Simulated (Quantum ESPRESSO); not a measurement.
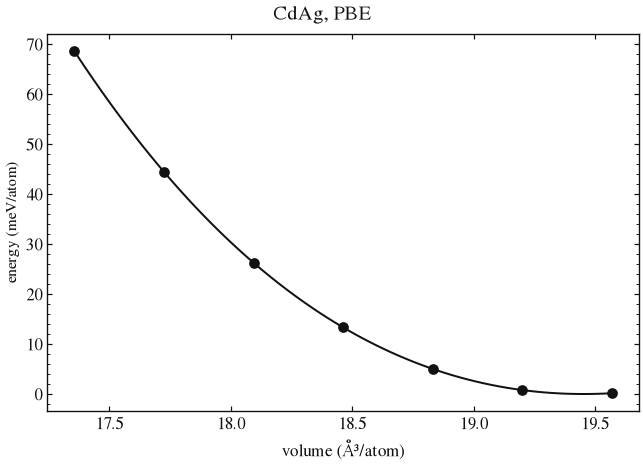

The figure shows the energy against volume for CdAg, space group Pm-3m (No. 221).

Starting cell:
```xyz
2
Lattice="3.3300 0.0000 0.0000 0.0000 3.3300 0.0000 0.0000 0.0000 3.3300" Properties=species:S:1:pos:R:3 pbc="T T T"
Cd    1.6650    1.6650    1.6650
Ag    0.0000    0.0000    0.0000
```

Method: plane-wave DFT, no spin polarisation; energies at scaled volumes of the given cell, shape and fractions fixed, counted from the fit's minimum, third-order Birch-Murnaghan fit (Quantum ESPRESSO 7.5). Level: PBE.

k mesh 8×8×8; occupations Fermi–Dirac; smearing width 0.05 eV; potentials SSSP 1.3 efficiency PBE; wave cutoff 816.3 eV; density cutoff 6531 eV.

This calculation gives: equilibrium volume 19.45 Å³/atom and bulk modulus 75.5 GPa.

Now Ag is replaced by Ca on all its sites, which gives CaCd in the same structure. The second calculation uses k mesh 7×7×7. How do these quantities change?

The equilibrium volume rises from 19.45 to 28.45 Å³/atom (+46 %) and the bulk modulus falls from 75.5 to 32.2 GPa (−57 %).

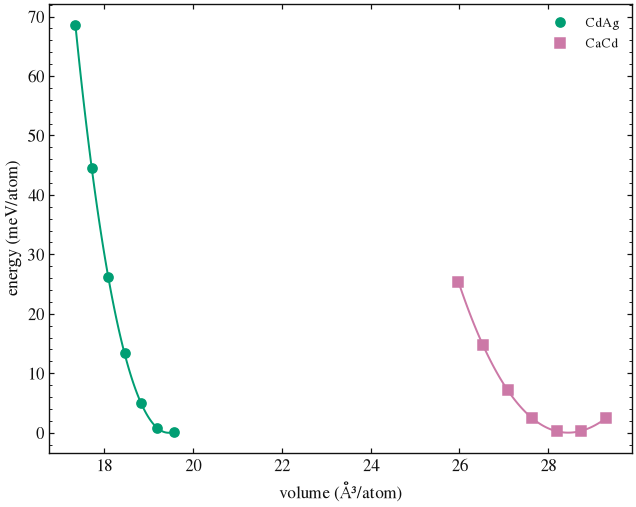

The two results together.

V0 and the bulk modulus come from third-order Birch–Murnaghan fits.

Timing: of two timed runs behind this (PBE equation of state; inputs of 2 atoms), the shorter took 2.7 min of wall time and the longer 2.9 min, on one thread of Arm Neoverse V1 or Arm Neoverse V2. Launch command: `OMP_NUM_THREADS=1 pw.x -in pw.in > pw.out`. The hosts were shared with other jobs.
